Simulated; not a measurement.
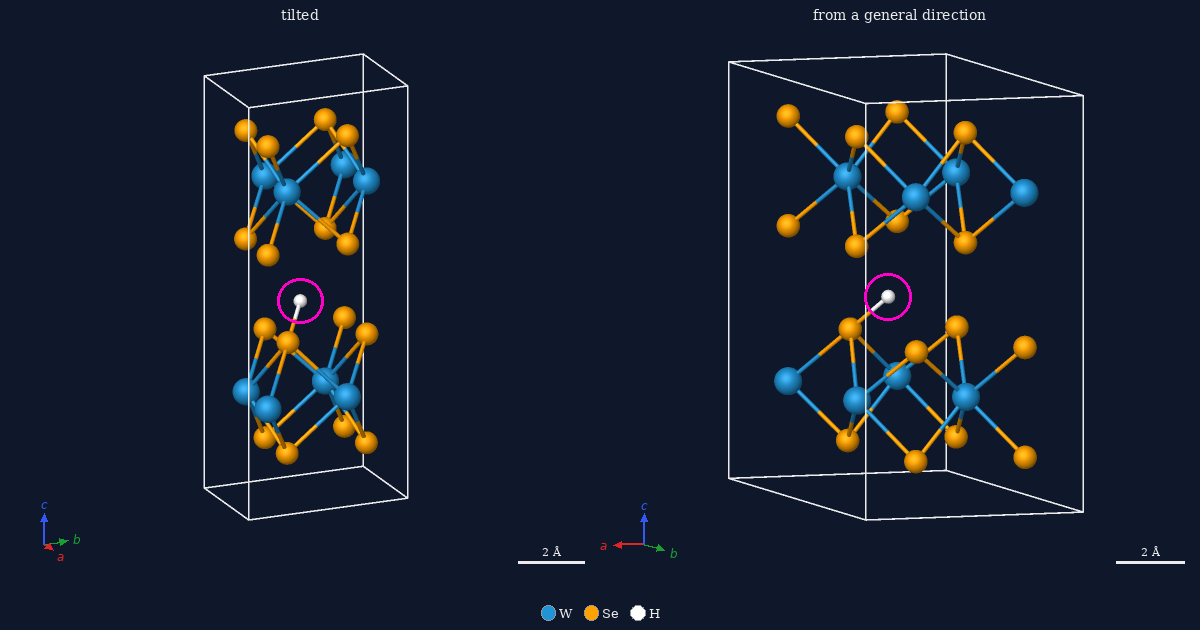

Ball-and-stick drawing of the structure, looking slightly off an axis and from a general direction. Thin lines show the supercell, with boundary atoms drawn in all their periodic places. The host is WSe₂, in a cell of 24 sites, and the cell is neutral. A ring marks the defect's site.

### Name the defect and give its surroundings.

An interstitial hydrogen atom. It is bonded to one Se at about 1.6 Å. Some metal-metal contacts may not be counted.

The calculation used DFT PBE+D3(BJ), scalar-relativistic, plane waves, PAW, with a kinetic-energy cutoff of 420 eV, a 3×3×2 sampling of the Brillouin zone, Gaussian smearing of 0.01 eV, collinear spins.

### Is the defect spin-polarised?

Yes, a net moment of 0.1 μB per cell in this solution, though bands are partly filled on the k-mesh, so it needn't be a moment of the defect.

The atoms were relaxed in the host's cell with the program, DFT PBE+D3(BJ), scalar-relativistic, plane waves, PAW.

Time and hardware: the PBE+D3(BJ) relaxation behind this (25 atoms in its input) took 46 min on 4 threads of Intel Xeon at 2.5 GHz (Skylake/Cascade Lake), with a peak memory of 3 GiB. The machine was shared with other jobs. The program was a development build.
